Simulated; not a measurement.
Consider AlCo.

The calculation's input:

```
crystal:
  lattice:
    - [0.0, -2.8519024102, 0.0]
    - [0.0, 0.0, -2.8519024102]
    - [9.3057072306, 0.0, 0.0]
  atoms:
    - { symbol: Al, position: [1.0, 1.0, 0.2298357513] }
    - { symbol: Al, position: [1.0, 1.0, 0.5363038509] }
    - { symbol: Al, position: [1.0, 1.0, 0.8427719504] }
    - { symbol: Co, position: [0.5, 0.5, 0.0766017015] }
    - { symbol: Co, position: [0.5, 0.5, 0.3830698011] }
    - { symbol: Co, position: [0.5, 0.5, 0.6895379006] }
basis:
  ecutwfc: 420
kpoints:
  mp_grid: { grid: [21, 21, 7] }
hamiltonian:
  xc: pbe
scf:
  occupations: { method: gaussian, width: 0.15 }
output:
  forces: true
  stress: true
  eigenvalues: true
  write_density: true
  write_potential: true
  elf: true
  volumetric_format: npy
```

Launched as:

```sh
dft run input.yaml --threads 2 --pin off --max-ram 5120MiB --backend cpu --events-out ev --progress --plain --runs-dir out
```

Below, planes, directions and counts refer to the conventional cell (a = 2.85 Å, b = 2.85 Å, c = 9.31 Å, α = 90.00°, β = 90.00°, γ = 90.00°).

Space group P4mm; a cell that goes back to a database of computed crystals (as listed there, or changed since), not necessarily the ambient phase; not relaxed (largest force 1.7 eV/Å); computed pressure about −6 GPa in this cell; computed without spin polarisation.

These are results of DFT PBE, scalar-relativistic, plane waves, PAW, not measurements.

### Predict the valence pseudo-density and electron localisation function between the atoms.

Al–Co (2.47 Å): ρ at the midpoint is about 0.32 e/Å³; the ELF is about 0.40 at the midpoint.

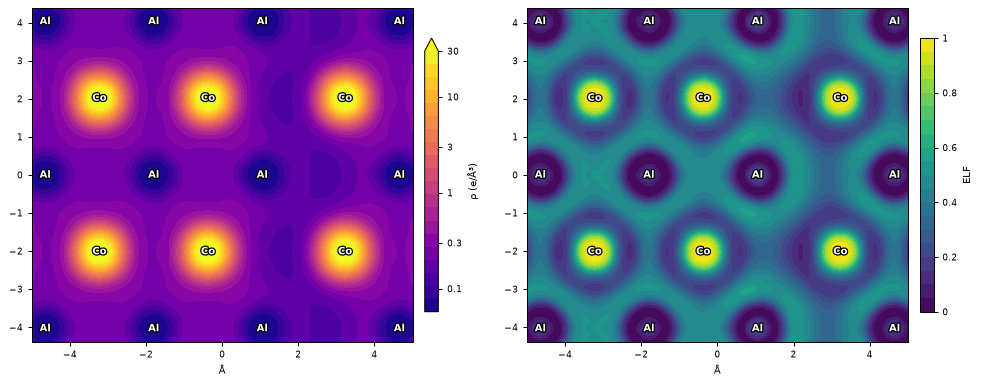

Computed valence pseudo-density and electron localisation function on the (11̄0) plane of the conventional cell, in this order. 

In a PAW calculation such maps are meaningful between the atoms, not at the nuclei.

Timing: the PBE single point behind this (6 atoms in its input) took 18 s of wall time on 2 threads of Intel Xeon 6975P-C (Granite Rapids), with a peak memory of 0.77 GiB. The host was shared, and the program was a development build.
